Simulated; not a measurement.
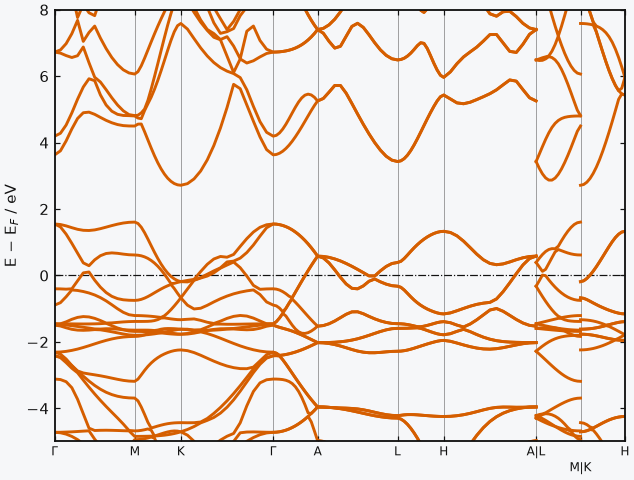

What does this figure show?

Band structure of NiAs-type NiS, space group P6_3/mmc (No. 194), 4 atoms in the cell (a = 3.425 Å, c = 5.340 Å (hexagonal axes)). Level of theory: LDA, built-in PAW, collinear spin, ferromagnetic start that ends with little or no moment, no spin-orbit coupling, 8×8×4 k mesh, 420 eV cutoff, Fermi-Dirac smearing of 0.05 eV. Energies are counted from the Fermi level.

A metal: bands cross the Fermi level along this path. At M the nearest levels lie 0.75 eV below and 0.62 eV above the Fermi level.

The PAW data sets were made with another functional. The k mesh is thin for a metal, so its Fermi level is uncertain. The cell is at −13 GPa in this functional. Bands are joined in order of energy, so crossings between the computed points show as kinks or gaps.

A run of the LDA band structure behind this (4 atoms in its input) took 23 s of wall time on one thread of Intel Xeon at 2.3 GHz, with a peak memory of 0.47 GiB. The host was shared, and the program was a development build.
